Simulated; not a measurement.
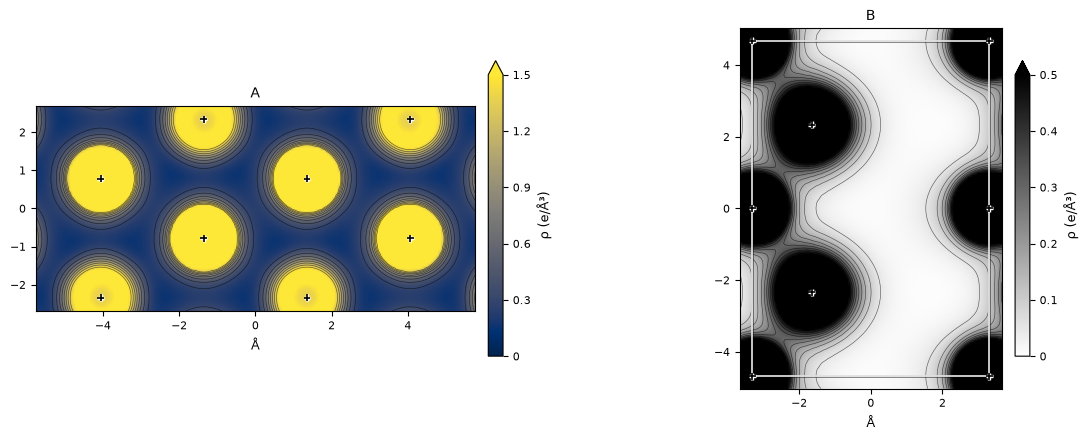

The valence charge density (pseudo) of 2 systems, each on a plane through atoms (crosses mark nuclei in the plane).

Level of theory: DFT PBE, scalar-relativistic, plane waves, PAW.

System 1: CdTe, the (011) plane of the conventional cell. Space group F-43m.

System 2: LaIr₃, the (001) plane of the conventional cell. Space group R-3m; a structure from a database of computed crystals, not necessarily the ambient phase; computed without spin polarisation.

```cif
data_structure
_symmetry_space_group_name_H-M 'P 1'
_symmetry_Int_Tables_number 1
_cell_length_a 5.4127
_cell_length_b 5.4127
_cell_length_c 26.7005
_cell_angle_alpha 90.000
_cell_angle_beta 90.000
_cell_angle_gamma 120.000
_cell_volume 677.46
loop_
_atom_site_label
_atom_site_type_symbol
_atom_site_fract_x
_atom_site_fract_y
_atom_site_fract_z
_atom_site_occupancy
La1 La 0.00000 0.00000 0.13963 1
La2 La 0.66667 0.33333 0.47296 1
La3 La 0.33333 0.66667 0.80630 1
La4 La 0.66667 0.33333 0.19370 1
La5 La 0.33333 0.66667 0.52704 1
La6 La 0.00000 0.00000 0.86037 1
La7 La 0.00000 0.00000 0.00000 1
La8 La 0.66667 0.33333 0.33333 1
La9 La 0.33333 0.66667 0.66667 1
Ir1 Ir 0.49860 0.50140 0.08048 1
Ir2 Ir 0.16527 0.83473 0.41381 1
Ir3 Ir 0.83194 0.16806 0.74715 1
Ir4 Ir 0.00279 0.50140 0.08048 1
Ir5 Ir 0.66946 0.83473 0.41381 1
Ir6 Ir 0.33612 0.16806 0.74715 1
Ir7 Ir 0.49860 0.99721 0.08048 1
Ir8 Ir 0.16527 0.33054 0.41381 1
Ir9 Ir 0.83194 0.66388 0.74715 1
Ir10 Ir 0.16806 0.83194 0.25285 1
Ir11 Ir 0.83473 0.16527 0.58619 1
Ir12 Ir 0.50140 0.49860 0.91952 1
Ir13 Ir 0.66388 0.83194 0.25285 1
Ir14 Ir 0.33054 0.16527 0.58619 1
Ir15 Ir 0.99721 0.49860 0.91952 1
Ir16 Ir 0.16806 0.33612 0.25285 1
Ir17 Ir 0.83473 0.66946 0.58619 1
Ir18 Ir 0.50140 0.00279 0.91952 1
Ir19 Ir 0.00000 0.00000 0.33215 1
Ir20 Ir 0.66667 0.33333 0.66548 1
Ir21 Ir 0.33333 0.66667 0.99882 1
Ir22 Ir 0.66667 0.33333 0.00118 1
Ir23 Ir 0.33333 0.66667 0.33452 1
Ir24 Ir 0.00000 0.00000 0.66785 1
Ir25 Ir 0.33333 0.66667 0.16667 1
Ir26 Ir 0.00000 0.00000 0.50000 1
Ir27 Ir 0.66667 0.33333 0.83333 1
```

Which map belongs to which system?

Answer. Panel A is system 2, LaIr₃: the plane holds La and Ir. La–Ir (3.13 Å): ρ at the midpoint is about 0.22 e/Å³. Panel B is system 1, CdTe: the plane holds Cd and Te. Cd–Te (2.87 Å): ρ is about 0.32 e/Å³ halfway.

Of two timed runs behind this (PBE cell relaxation; inputs of 2 to 12 atoms), the shorter needed 11 s of wall time and the longer 5.8 min, on 2 to 4 threads of Arm Neoverse V1 or Intel Xeon 6975P-C (Granite Rapids). Launch command of the longer: `dft run input.yaml --threads 4 --pin off --max-ram 10240MiB --backend cpu --events-out ev --progress --plain --runs-dir out`. The hosts were shared, so the times are rough. The program was a development build.
